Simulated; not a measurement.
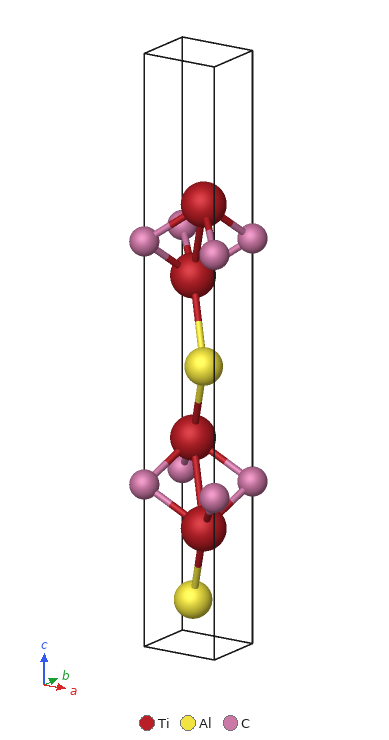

Ball-and-stick representation of a periodic structure, projected slightly off an axis. The edges of the conventional unit cell are marked.

- The solid is Ti2AlC.
- It is primitive hexagonal, space group P3m1 (No. 156).
- Atoms per cell: 8 (4 Ti, 2 Al, 2 C).
- Each C has six Ti in an octahedral arrangement. Al takes two kinds of site: 1c with six Ti and six Al in an anticuboctahedral arrangement; 1b with six Al and three Ti. Some metal-metal contacts may not be counted.
- Counting atoms within bonding range gives coordination numbers of Ti 6 to 9 (mean 8.2). Some metal-metal contacts may not be counted.
- The contacts within bonding distance build Ti2AlC layers parallel to (001).

Origin of the cell: a structure listed in the Materials Project. The crystal was then opened or pressed together across a cut. A calculation with the program used it as input.

Run time: the PBEsol single point behind this (8 atoms in its input) took 15 s (wall time) on 2 threads of Arm Neoverse V2, with a peak memory of 0.56 GiB. The host was shared with other jobs. The program was a development build.
